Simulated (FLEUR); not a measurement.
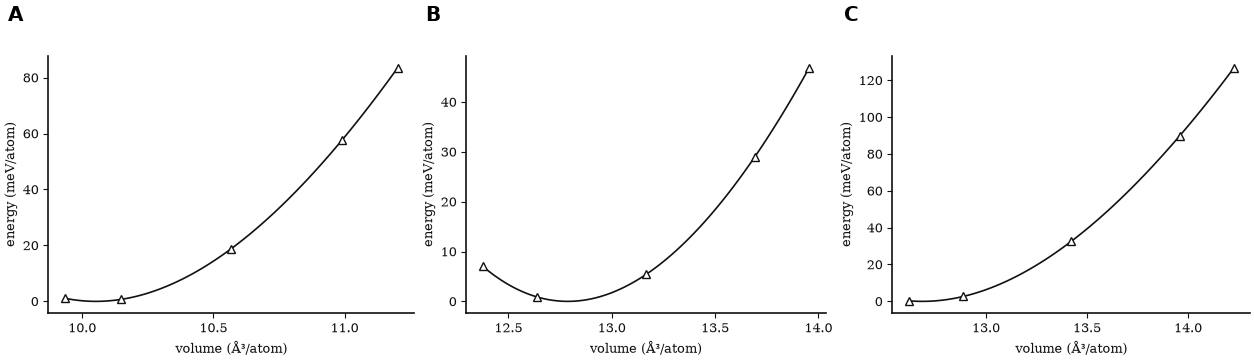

Each panel shows the energy against volume for one of these solids: Ni, P6_3/mmc (No. 194); NiPt, R-3m (No. 166); Si₂Ni, Fm-3m (No. 225).

How it was computed, with FLEUR MaX-R8.1 (later development tree): all-electron LAPW DFT, collinear spins; energies at scaled volumes of the given cell, shape and fractions fixed, counted from the fit's minimum, third-order Birch-Murnaghan fit. Level: LDA, collinear spin.

### Which panel belongs to which solid?

A is Ni (energy from 0.67 meV/atom to 83.53 meV/atom, V0 10.05 Å³/atom, B0 251 GPa); B is Si₂Ni (energy from 0.88 meV/atom to 46.89 meV/atom, V0 12.79 Å³/atom, B0 162 GPa); C is NiPt (energy from 0 meV/atom to 127 meV/atom, V0 12.69 Å³/atom, B0 274 GPa).

For Ni, limits of the calculation: the atomic fractions, and in a volume scan the shape, are frozen while scaling, which makes layered, chain and framework solids too stiff.

For NiPt, limits of the calculation: spin-orbit coupling left out, heavy elements; the atomic fractions, and in a volume scan the shape, are frozen while scaling, which makes layered, chain and framework solids too stiff.
